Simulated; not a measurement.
A point defect in SnO2. A set of calculations on one system.

Supercell: a = 9.11 Å, b = 9.11 Å, c = 9.11 Å, α = 117.38°, β = 101.73°, γ = 109.68°.

All numbers below come from DFT PBE, scalar-relativistic, plane waves, PAW.

Core electrons are frozen (PAW), so the maps are meaningful between the atoms, not at the nuclei.

### 1. The defect

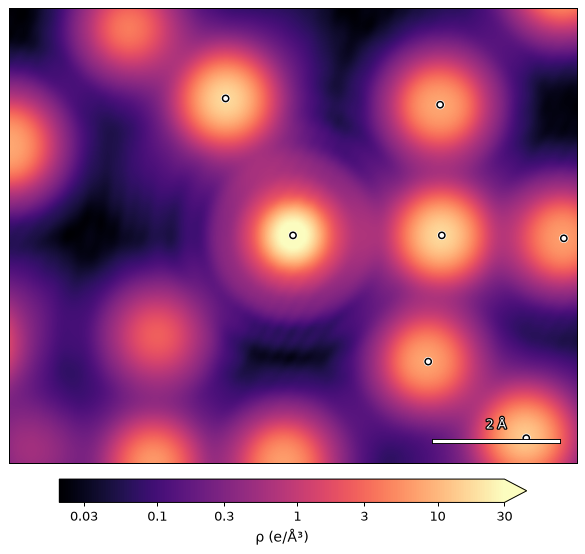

A point defect in SnO2, in a 48-site supercell (relaxed): valence pseudo-density, on a plane through the defect site (centre) and two of its neighbours; periodic copies of the defect may show near the edges. Circles mark nuclei.

Host space group Pbcn; k mesh 2×2×2, Gaussian smearing of 0.05 eV; spin-polarised. The host cell comes from a database of computed structures, not from a measurement. Periodic copies of the defect are only 9.1 Å apart, so its states may overlap. The defect started at one place with small seeded moments; other sites and spin states weren't tried.

Question: Which defect is it: Se on an oxygen site, a tin vacancy or interstitial H?

Answer: Se on an oxygen site: the site holds an atom whose density differs from that of its host twins. Counted by group, the number of valence electrons is unchanged (the map also holds the semicore shells that the PAW files keep).

### 2. States near the Fermi level

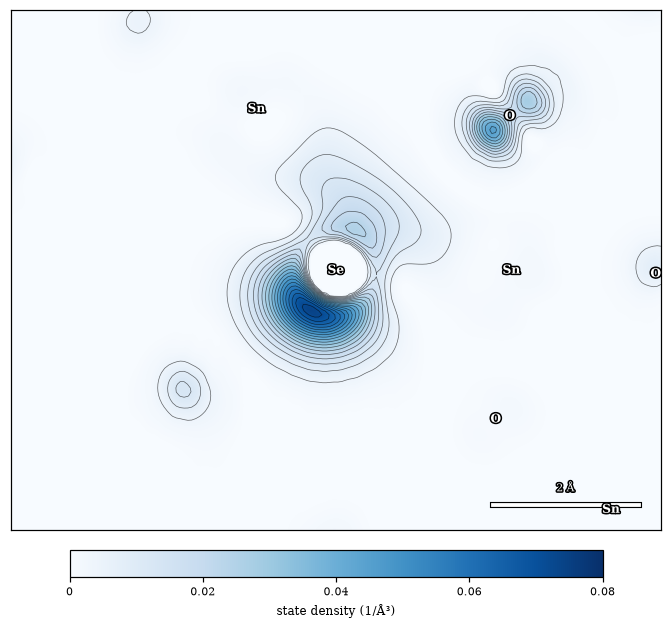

Se on an oxygen site in SnO2 (48-site supercell, relaxed). Density of the Kohn–Sham states between −0.40 and −0.29 eV from the Fermi level (set midway between the highest filled and lowest empty level), scaled to one electron: a map on a plane through the defect site (centre) and two of its neighbours; periodic copies of the defect may show near the edges.

Question: Is this a localised defect state, and where does it sit?

Answer: The summed density of these states is localised: about 80 % of it stands above the even share that like atoms far from the site hold, and about 40 % lies on the four atoms within 2.5 Å of the site, out of 48. The largest shares are on the Se atom at the site (40 %), one O atom 2.7 Å from the site (25 %) and one O atom 3.3 Å from the site (under 10 %). Shares are sums over atomic cells sized by the Bader volumes. Projected on a minimal set of atomic orbitals, a measure other than the cells, its character is O 2p (50 %) and Se 4p (40 %). The window holds 2 spin-orbitals, filled. The perfect supercell's gap on this k mesh is 1.4 eV (semilocal functionals narrow gaps, and a coarse mesh can miss the band edges).

### 3. Another window

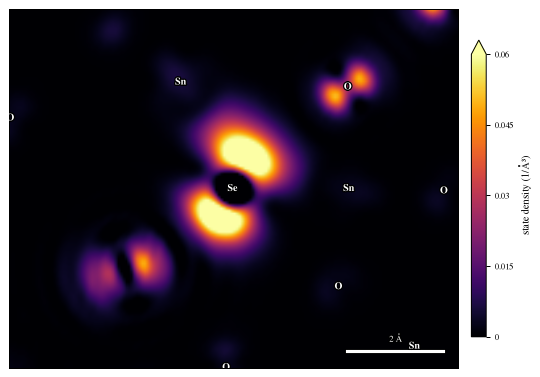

Se on an oxygen site in SnO2 (48-site supercell, relaxed). Density of the Kohn–Sham states between −0.80 and −0.65 eV from the Fermi level (set midway between the highest filled and lowest empty level), scaled to one electron: a map on a plane through the defect site (centre) and two of its neighbours; periodic copies of the defect may show near the edges.

Question: Describe this state.

Answer: The summed density of these states is localised: about 70 % of it stands above the even share that like atoms far from the site hold, and about 35 % lies on the four atoms within 2.5 Å of the site, out of 48. The largest shares are on the Se atom at the site (30 %), one O atom 2.8 Å from the site (15 %), one O atom 2.9 Å from the site (10 %) and one O atom 3.0 Å from the site (10 %).
- Shares are sums over atomic cells sized by the Bader volumes.
- Projected on a minimal set of atomic orbitals, a measure other than the cells, its character is O 2p (65 %) and Se 4p (30 %).
- The window holds 2 spin-orbitals, filled.
- The perfect supercell's gap on this k mesh is 1.4 eV (semilocal functionals narrow gaps, and a coarse mesh can miss the band edges).

### 4. Changing the charge

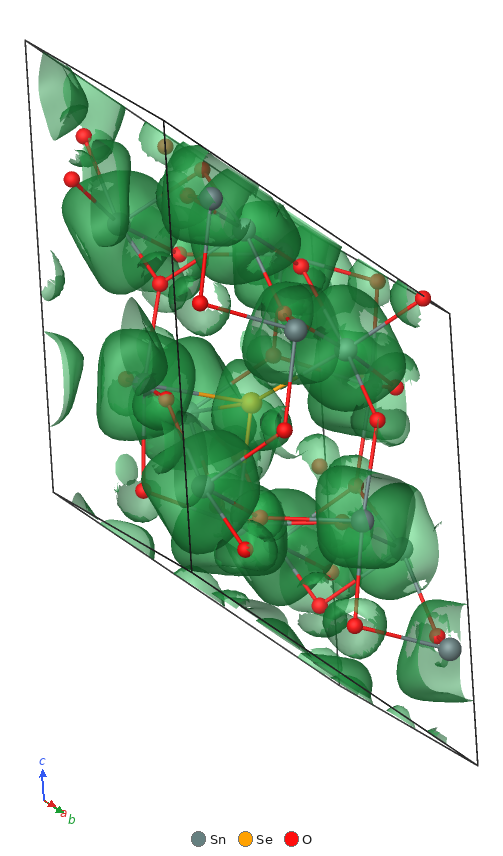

Se on an oxygen site in SnO2 (48-site supercell, charge −1 at the neutral defect's positions). Change of density from the neutral defect, for each electron added, positive where density is gained: green surfaces at +0.003, none at −0.003 1/Å³, in the supercell (defect at the centre) seen slightly off an axis (the regions close to the nuclei are left out). Cores are masked to 0.9 Å (Sn), 0.8 Å (Se) and 0.6 Å (O).

Host space group Pbcn; k mesh 2×2×2, Gaussian smearing of 0.05 eV; spin-polarised; the charge is compensated by a uniform background, with no correction for the cell's size. The Se atom has relaxed 0.5 Å away from where it was put; distances are from its end position. The host cell comes from a database of computed structures, not from a measurement. Periodic copies of the defect are only 9.1 Å apart, so its states may overlap. The defect started at one place with small seeded moments; other sites and spin states weren't tried.

Question: Where does the charge come from or go?

Answer: The map is the change of the whole density, so it holds the host's screening as well as the carrier: under 10 % of it stands above the even share that like atoms far from the site hold, and about 10 % lies on the four atoms within 2.5 Å of the site, out of 48.
Shares are sums over atomic cells sized by the Bader volumes.
Neither charge state keeps a moment in this calculation; in the one with an odd electron count both spins share partly filled bands, which isn't shown to be the ground state.
The charged cell has no gap at its Fermi level and the moment changes by less than the charge: the charge is exchanged largely with partly filled bands or levels, so in this small cell it isn't a clean charge state of the defect, whatever the isolated defect does.

Run times: 5 timed runs behind this (inputs of 48 atoms) took 4.6 s to 1.8 min of wall time each (median 92 s), on 4 threads of AMD EPYC 9R45 (Zen 5). Launch command: `dft run input.yaml --threads 4 --pin off --max-ram 10240MiB --backend cpu --events-out ev --progress --plain --runs-dir out`. The machines were shared, so the times are rough. The program was a development build.
